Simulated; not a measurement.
Input

```
crystal:
  lattice:
    - [0.0, 3.2767452959, 3.4297693012]
    - [3.0473731252, 0.0, 3.4297693012]
    - [3.0473731252, 3.2767452959, 0.0]
  atoms:
    - { symbol: Sn, position: [0.25, 0.25, 0.25] }
    - { symbol: Sn, position: [0.75, 0.75, 0.75] }
    - { symbol: Pt, position: [0.0, 0.0, 0.0] }
basis:
  ecutwfc: 420
kpoints:
  mp_grid: { grid: [10, 10, 10] }
hamiltonian:
  xc: pbe
scf:
  occupations: { method: gaussian, width: 0.15 }
output:
  forces: true
  stress: true
  eigenvalues: true
  write_density: true
  write_potential: true
  elf: true
  volumetric_format: npy
```

Launched as:

```sh
dft run input.yaml --threads 1 --pin off --max-ram 2048MiB --backend cpu --events-out ev --progress --plain --runs-dir out
```

Below, planes, directions and counts refer to the conventional cell (a = 6.09 Å, b = 6.55 Å, c = 6.86 Å, α = 90.00°, β = 90.00°, γ = 90.00°).

Space group Fmmm; changed on purpose from its base cell (normal strain along x -0.0700, normal strain along z +0.0467); computed pressure about 3 GPa in this cell.

The calculation used DFT PBE, scalar-relativistic, plane waves, PAW.

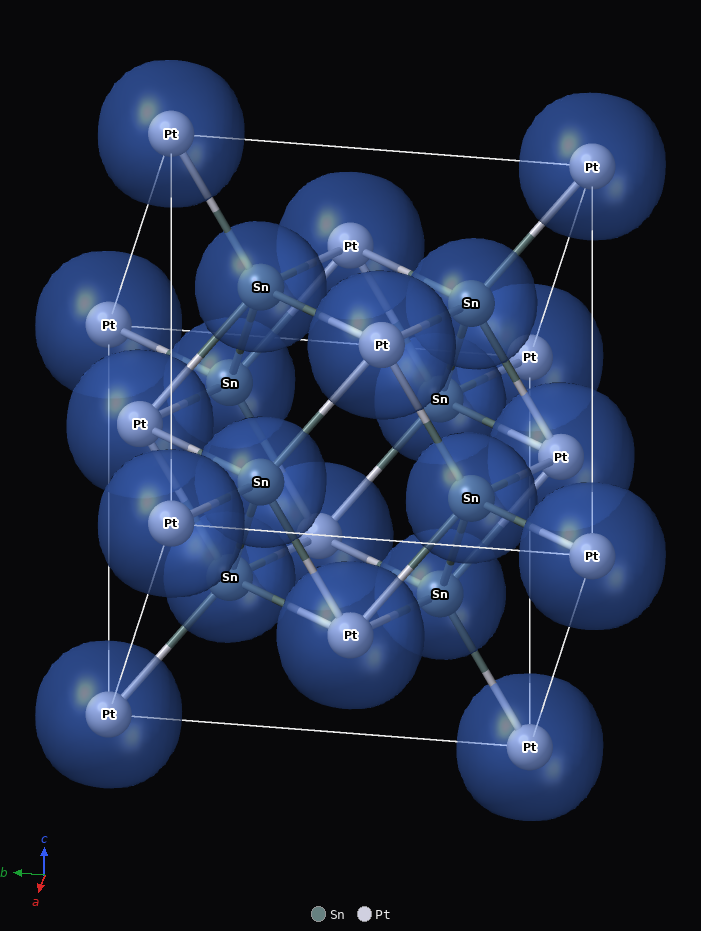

Sn₂Pt. Isosurface of the valence electron density at 0.5 e/Å³ (blue), seen at an oblique angle. Sticks mark near contacts.

Core electrons are frozen (PAW), and the valence fields are smoothed inside the atomic spheres.

### What does this surface tell about the bonding?

At this value the density breaks into separate islands; it holds about 75 % of the electrons treated as valence (semicore included). It bridges none of the near contacts. It is pinched off along the shortest Sn–Pt (2.82 Å) and Sn–Sn (3.05 Å) contacts. On the grid the lowest density along these lines, outside the cores, is 0.34 e/Å³ (Sn–Pt, 2.82 Å) and 0.23 e/Å³ (Sn–Sn, 3.05 Å).

### Does the calculation give a band gap?

It has no gap at the Fermi level at this level of theory.

The PBE single point behind this (3 atoms in its input) took 18 s on one thread of Arm Neoverse V2. The host was shared, so the time is rough. The program was a development build.
